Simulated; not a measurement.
**AlP (F-43m): projected density of states in Python**

A script is to give a projected density of states; the system is AlP (F-43m).

The COD entry's cell or inner coordinates are ideal or old and differ from later refinements, so a difference from it is no clean test against experiment.

Program: an electronic-structure code, driven from Python. Level of theory: DFT PBE, plane waves, PAW. These are calculated values, not measurements.

**Measured values to compare with.**

A printed reference work, monograph reports, for a bulk crystal of AlP at 300 K: band gap 2.45 eV.

The results are compared with them further down.

## Step 1: The system

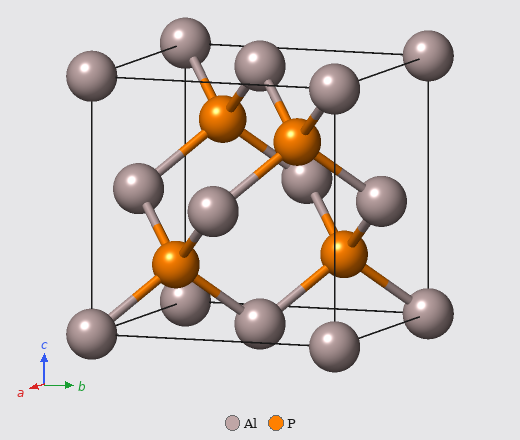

The starting structure, viewed slightly off an axis; aluminium light grey, phosphorus orange. The cell is the conventional one. Atoms on cell faces are repeated.

The script holds or builds the structure itself.

## Step 2: The script

File alp.py:

```python
# -*- coding: utf-8 -*-
'''Which atoms and shells make the states of AlP.'''

from collections import Counter
import json
import logging
import sys

import dft
import numpy as np

logging.basicConfig(stream=sys.stdout, format='[%(levelname)s] %(message)s')
log = logging.getLogger('run')
log.setLevel(logging.INFO)

MESH = (5, 5, 5)
XC = 'pbe'
N_EMPTY = 10


def main():
    crystal = (
        dft.Lattice.fcc(5.451)
        .space_group(216)
        .atom('Al', (0.0, 0.0, 0.0))
        .atom('P', (0.25, 0.25, 0.75))
        .primitive()
    )

    setup = crystal.calculation()
    setup = setup.basis(17 * dft.Ha)
    setup = setup.occupations(dft.OccupationsMethod.FIXED).kpoints(mesh=MESH)
    setup = setup.functional(XC)
    setup = setup.scf(extra_bands=N_EMPTY).density_of_states(projected=True, energy_step=0.05)
    outcome = setup.run(events_out='events.ndjson')
    report = outcome.report
    with open('events.ndjson') as stream:
        kinds = Counter(json.loads(line)['event'] for line in stream)
    print('events:', {kind: kinds[kind] for kind in ('scf_iter', 'scf_done', 'notice', 'finished')})

    dos = outcome.density_of_states()
    energy = np.asarray(dos.energies_ev) - dos.fermi_ev
    curves = {}
    for site in outcome.projected_density_of_states().sites:
        for shell in site.shells:
            weight = sum(np.sum(curve.g_bin_mean_per_ev, axis=0) for curve in shell.curves)
            name = f'{site.species} {shell.label}'
            curves[name] = curves.get(name, 0) + weight

    log.info('E-EF   ' + ' '.join(f'{name:>8s}' for name in curves))
    for e in np.arange(-10, 4 + 0.1, 1.0):
        log.info(f'{e:5.1f}  ' + ' '.join(f'{np.interp(e, energy, g):8.3f}' for g in curves.values()))


if __name__ == '__main__':
    main()
```

## Step 3: Launch

Started as:

```console
$ python alp.py
```

The program printed:

```text
events: {'scf_iter': 6, 'scf_done': 1, 'notice': 2, 'finished': 1}
[INFO] E-EF      Al 3S    Al 3P     P 3S     P 3P
[INFO] -10.0     0.174    0.331    0.704    0.033
[INFO]  -9.0     0.000    0.000    0.000    0.000
[INFO]  -8.0     0.000    0.000    0.000    0.000
[INFO]  -7.0     0.000    0.000    0.000    0.000
[INFO]  -6.0     0.000    0.000    0.000    0.000
[INFO]  -5.0     0.878    0.252    0.072    1.569
[INFO]  -4.0     0.072    0.046    0.041    0.215
[INFO]  -3.0     0.067    0.345    0.036    0.758
[INFO]  -2.0     0.058    0.607    0.022    1.447
[INFO]  -1.0     0.008    0.341    0.002    1.250
[INFO]   0.0     0.000    0.000    0.000    0.002
[INFO]   1.0     0.000    0.000    0.000    0.000
[INFO]   2.0     0.012    0.081    0.029    0.008
[INFO]   3.0     0.160    0.357    0.132    0.109
[INFO]   4.0     0.116    0.209    0.038    0.153
```

It took 1.1 s on 1 thread of Arm Neoverse V2, shared host; peak memory 0.32 GiB.

Lines on the test bed's own set-up are left out of the output.

A comment line of the script is reworded here; the code is as run.

## Step 4: Size and end state of the run

The report of the run holds:

| item | value |
| --- | --- |
| SCF cycles in all | 6 |
| k-points solved | 10 |
| plane waves | 941 |
| bands | 14 |
| valence electrons | 8 |
| free energy (eV) | -1294.40639 |
| Fermi level (eV) | 5.106 |
| lowest empty less highest filled level on the mesh, by band count (eV) | 1.812 |

## Step 5: The density of states that the run wrote

From dos.tsv among the run's results, states per cell in windows of 2 eV from the Fermi level (on a coarse mesh the curve is spiky, and it ends where the bands solved end):

| from | to | states |
| --- | --- | --- |
| -10 | -8 | 1.32 |
| -8 | -6 | 0.00 |
| -6 | -4 | 1.56 |
| -4 | -2 | 1.83 |
| -2 | 0 | 2.61 |
| 0 | 2 | 0.02 |
| 2 | 4 | 2.07 |
| 4 | 6 | 2.96 |
| 6 | 8 | 2.07 |

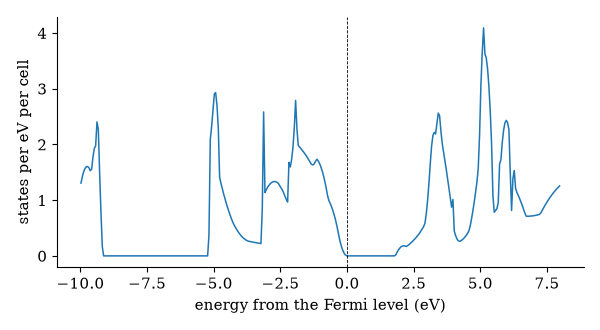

Density of states.

## Step 6: Outcome

| quantity | value |
| --- | --- |
| free energy | -1294.4064 eV (-647.2032 eV/atom) |
| gap on the mesh | 1.81 eV |

On the mesh the gap is 1.81 eV; the true edges may lie between its points. Measured gap of AlP: 2.45 eV (300 K; a printed reference work, monograph). This calculation gives 1.81 eV (-26.0 %). 3 values of this kind are on record (2.45 to 3.62 eV); this one was drawn at random among those near their median. Semilocal functionals underestimate gaps, which is the main cause of such a shortfall; excitons and temperature, left out, lower measured gaps and so can't explain it. Reading the output:
- Along an axis with an odd division the mesh misses the point at one half; a gap read on a finite mesh is an upper bound on this functional's gap.
- Of the deposited cell: the entry's cell lengths or inner coordinates differ somewhat from later room-temperature determinations.
- The crystal has a gap of about 1.81 eV on the mesh; bins of finite width blur the band edges.
- Curves are summed over the cell's atoms. Only shells that the potentials hold have channels, so projections don't add up to the total, least of all where a shell is missing (p of most metals); heights and places of peaks move with the mesh.
- The density of states is complete only as far up as bands were computed.
